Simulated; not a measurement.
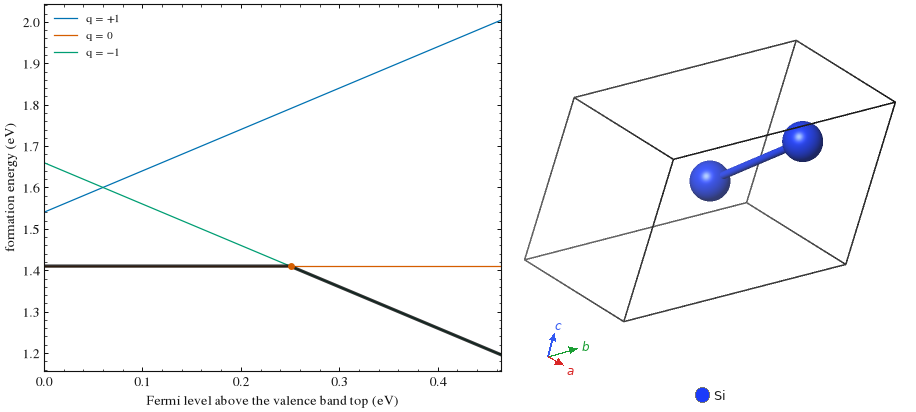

The picture above shows the formation energy of each charge state against the Fermi level for substitution (removed Si, added Au) in Si. The thick line follows the lowest charge state; the axis spans the host's computed gap. The cell is drawn beside the plot.

Starting cell:
```yaml
crystal:
  lattice:
    - [0.00000, 2.71690, 2.71690]
    - [2.71690, 0.00000, 2.71690]
    - [2.71690, 2.71690, 0.00000]
  atoms:
    - { symbol: Si, position: [0.75000, 0.75000, 0.75000] }
    - { symbol: Si, position: [0.50000, 0.50000, 0.50000] }
```

Computed with an electronic-structure code: charge states of a point defect in a periodic supercell, each relaxed, energies over the elements' standard states with the Fermi level at the host's valence band top, point-charge and potential alignment terms added, no band filling term, levels over that top; plane waves with PAW datasets; energies extrapolated to zero smearing. Level: PBEsol, allowed, no spin-orbit coupling.

host atoms in supercell 32; wave cutoff 420 eV; k mesh 3×3×3; occupations Gaussian; smearing width 0.02 eV; k shift (0, 0, 0) (mesh steps); start displacement 0.06 Å; defect kind substitution; removed element Si; added element Au; defect place (0.75, 0.75, 0.75) (fraction of the host cell vector); host gap 0.464 eV; static dielectric xx yy zz (13.29, 13.29, 13.29).

**Where do the charge transition levels lie?**

The stable charge changes at 0.25 eV (0/−1) above the valence band top.

**Which charge is stable in p-type, intrinsic and n-type conditions?**

Of the charges run, the lowest is 0 at the valence band top, 0 at mid-gap and −1 at the conduction band bottom, 0.46 eV higher.

**What is the formation energy at mid-gap?**

With the Fermi level at mid-gap the formation energy is 1.4 eV against the elements' standard states.

Caveats: charged cell in a neutralising background; coarse k mesh; narrow smearing for a metal; potential alignment in doubt; random start near the defect, other minima possible; small supercell; starting moments lost.

Wall time of the runs with 32 atoms in the input: PBEsol single point, 48 s; PBEsol relaxation (3 runs), 3.1 to 16 min each. They ran on 4 threads of Intel Xeon at 2.1 GHz (Emerald Rapids). Launch command: `dft run input.yaml --threads 4 --pin off --max-ram 8192MiB --backend cpu --events-out ev --progress --plain --runs-dir out`. The times give a sense of scale, and aren't a controlled comparison. The machines were shared, so the times are rough. The program was a development build.
